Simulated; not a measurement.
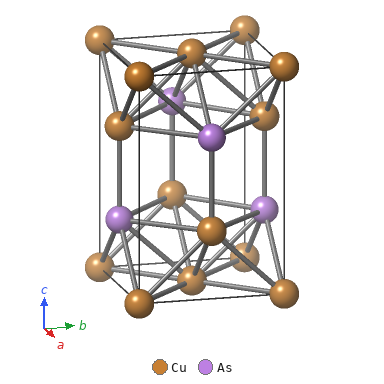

System: a slab cut from Cu₂As (slab content Cu₆As₂), space group P4/nmm (No. 129). The picture shows the bulk cell.

Structure:
```yaml
crystal:
  lattice:
    - [3.74576, 0.00000, 0.00000]
    - [0.00000, 3.74576, 0.00000]
    - [0.00000, 0.00000, 5.84883]
  atoms:
    - { symbol: Cu, position: [0.00000, 0.00000, 0.00000] }
    - { symbol: Cu, position: [0.50000, 0.50000, 0.00000] }
    - { symbol: Cu, position: [0.00000, 0.50000, 0.29798] }
    - { symbol: Cu, position: [0.50000, 0.00000, 0.70202] }
    - { symbol: As, position: [0.00000, 0.50000, 0.70932] }
    - { symbol: As, position: [0.50000, 0.00000, 0.29068] }
```

One of the inputs:
```
crystal:
  lattice:
    - [3.7457559345, 0.0, 0.0]
    - [0.0, 3.7457559345, 0.0]
    - [0.0, 0.0, 20.8488324709]
  atoms:
    - { symbol: Cu, position: [0.0, 0.0, 0.359732374] }
    - { symbol: Cu, position: [0.5, 0.5, 0.359732374] }
    - { symbol: As, position: [0.5, 0.0, 0.4412787408] }
    - { symbol: Cu, position: [0.0, 0.5, 0.443327029] }
    - { symbol: Cu, position: [0.5, 0.0, 0.556672971] }
    - { symbol: As, position: [0.0, 0.5, 0.5587212592] }
    - { symbol: Cu, position: [0.0, 0.0, 0.640267626] }
    - { symbol: Cu, position: [0.5, 0.5, 0.640267626] }
basis:
  ecutwfc: 420
kpoints:
  mp_grid: { grid: [9, 9, 1] }
hamiltonian:
  xc: pbesol
scf:
  occupations: { method: gaussian, width: 0.1 }
output:
  forces: true
  eigenvalues: true
relax:
  adjacent_minimum: "off"
  f_tol: 0.02
  max_steps: 60
efield:
  axis: 3
  dipole_correction: true
  ramp_width: 0.04
```

Launched with:
```bash
dft run input.yaml --threads 1 --pin off --max-ram 3072MiB --backend cpu --events-out ev --progress --plain --runs-dir out
```

How it was computed, with an electronic-structure code: spacing and rumpling of the atomic planes of a slab cut from the relaxed bulk cell along the Miller plane (conventional indices), bottom to top, after all atoms relax, plane waves with PAW datasets, Γ-centred k mesh. Level: PBEsol, no spin polarisation.

- space group in which the indices count: 129
- Miller index h: 0
- Miller index k: 0
- Miller index l: 1
- top plane: Cu
- bottom plane: Cu
- planes: 4
- surface cell: (1, 1)
- slab thickness as cut: 5.85 Å
- vacuum: 15 Å
- surface area: 14.03 Å²
- surface a: 3.746 Å
- surface b: 3.746 Å
- surface angle: 90 °
- slab atoms: 8
- excess atoms: Cu2
- wave cutoff: 420 eV
- k mesh: 9×9×1
- occupations: Gaussian
- smearing width: 0.1 eV
- boundary: dipole corrected

Describe the result: the spacing change of each pair of planes. The cases: 1–2; 2–3; 3–4.

1–2 gives −0.123 Å, 3–4 −0.123 Å and 2–3 0.012 Å.

```tsv
pair of planes	spacing change (Å)	spacing to next (Å)	content of the two planes
1–2	-0.123	1.598	Cu2 and CuAs
2–3	0.012	2.418	CuAs and CuAs
3–4	-0.123	1.598	CuAs and Cu2
```

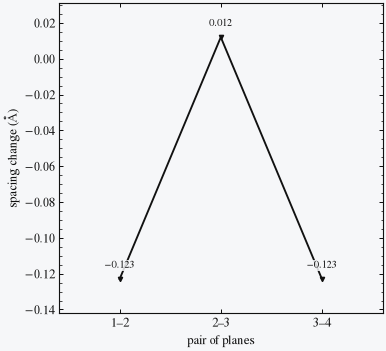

Note: xc potential rough in thin density.

Wall time of the runs: PBEsol single point (2 runs, 6 to 8 atoms), 13 to 34 s each on one thread of Intel Xeon Platinum 8488C (Sapphire Rapids); PBEsol relaxation (8 atoms), 2 min on one thread of Intel Xeon Platinum 8488C (Sapphire Rapids); PBEsol cell relaxation (6 atoms), 3.7 min on one thread of Arm Neoverse V1. Each time covers all that its run computed. The hosts were shared, so the times are rough. The program was a development build.
